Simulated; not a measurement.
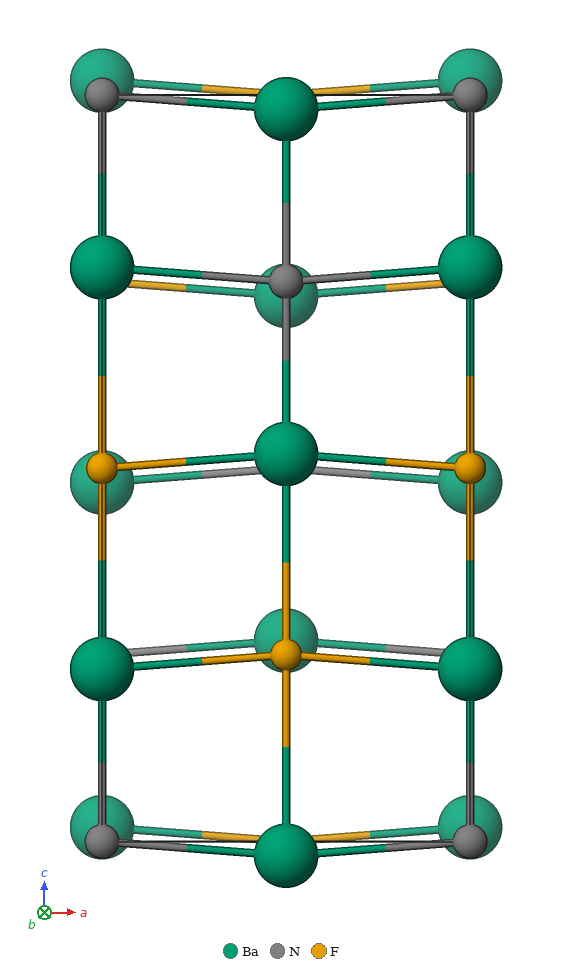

Ball-and-stick model, viewed along the b axis. Lines trace the edges of the conventional unit cell.

Cell constants: a = 5.741 Å, b = 5.741 Å, c = 11.644 Å, α = 90.00°, β = 90.00°, γ = 90.00°.

Treated as bonds: Ba–F up to 3.54 Å, Ba–N up to 3.39 Å (cut-off distances).

The composition is Ba2NF.

Identify the Bravais lattice.

Answer. Body-centred tetragonal.

What is the coordination of Ba?

Answer. Three N and three F in a distorted octahedral arrangement (about 2.7 to 2.9 Å to N, 2.9 to 3.1 Å to F).

Does the bonding give isolated units, chains, sheets or a framework?

Answer. The bonds build a three-dimensional framework.

Starting structure: a structure listed in the Materials Project. Earlier steps of the study may have refined or changed the cell and positions. It was the input of a calculation with the program.

Time and hardware: the PBEsol single point behind this (16 atoms in its input) needed 2.1 s of wall time on 4 threads (processor not recorded). The program was a development build.
